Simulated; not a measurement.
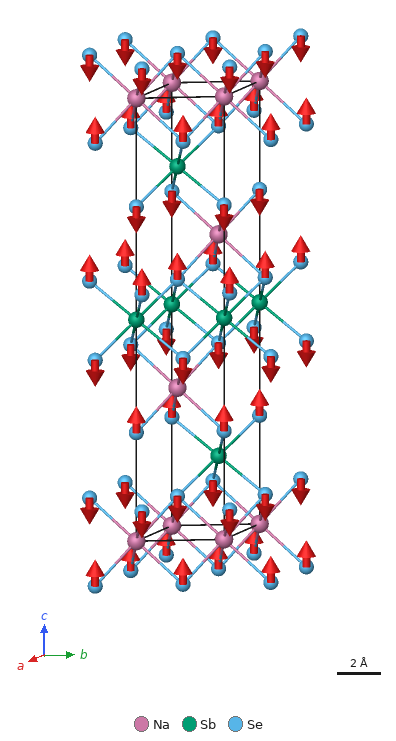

A symmetric starting cell of NaSbSe₂. The red arrows show how the atoms are displaced (without the part that the change of the cell carries along), magnified 30 times. Besides, the cell is strained by −0.4 % along c and +1.1 % across it (volume +1.7 %). A ball-and-stick model of the conventional cell (3 times the calculation's cell), seen slightly off an axis. Lengths and directions refer to the drawn axes.

All numbers below come from DFT PBE, scalar-relativistic, plane waves, PAW. (plane-wave cutoff 420 eV; k-point mesh 12 × 12 × 12; occupations gaussian; smearing width 0.05 eV; no spin polarisation)

> Describe the displacements and the computed response.

The Se atoms are displaced by 0.04 Å relative to the cell. No relaxation follows. The starting cell wasn't computed here and needn't be at equilibrium, so pressure and forces aren't due to the change alone. Near-neighbour distances before and after: Sb–Se 2.892 → 2.932 Å, Na–Se 3.017 → 3.006 Å. The space group stays R-3m (No. 166). The pressure is −0.2 GPa (not all of it need come from the change, since the unchanged cell can be under pressure at this level too). The principal stresses (compression positive) are −0.1 GPa along c and −0.3 GPa across it. The largest forces, 0.28 eV/Å, act on 2 Se atoms of the calculation's cell. The forces point straight back along the displacements (cosine −1.00).

The PBE single point behind this (4 atoms in its input) needed 65 s on one thread (processor not recorded). The program was a development build.
